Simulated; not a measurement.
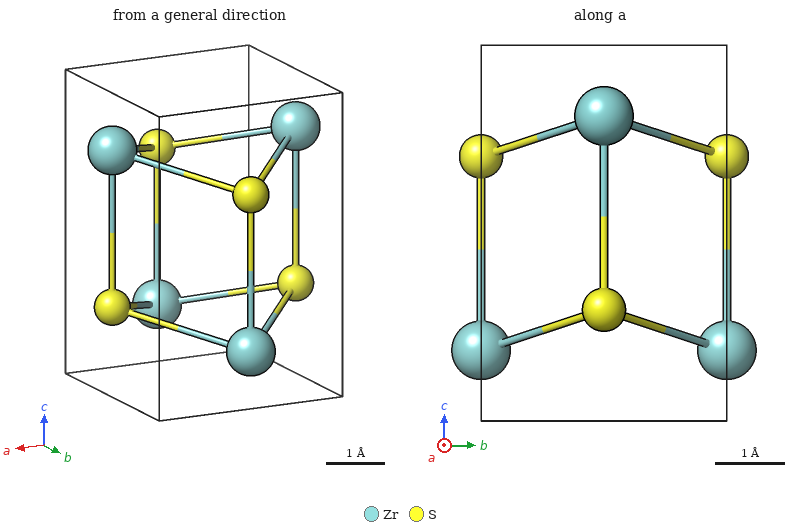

The image is a ball-and-stick drawing of a crystal, viewed from a general direction and along the a axis. The box is the conventional unit cell; atoms on or close to its faces, edges and corners are drawn wherever they repeat.

Cell parameters: a = 3.61 Å, b = 3.61 Å, c = 5.52 Å, α = 90.00°, β = 90.00°, γ = 90.00°.

**Find the formula by counting the atoms in the cell.**

ZrS. The cell holds 2 Zr, 2 S, counting shared atoms by their share.

**Which of the 230 space groups is it?**

P4/nmm (No. 129), with Zr on 2c and S on 2c.

**What is the topology of the bonding, in broad terms?**

The bonds build a three-dimensional framework.

The initial geometry was a structure listed in the Materials Project. The geometry is the end of a relaxation with the program, DFT PBE, scalar-relativistic, plane waves, PAW.

Timing: the PBE cell relaxation behind this (4 atoms in its input) took 80 s on one thread of Intel Xeon Platinum 8488C (Sapphire Rapids). The host was shared, and the program was a development build.
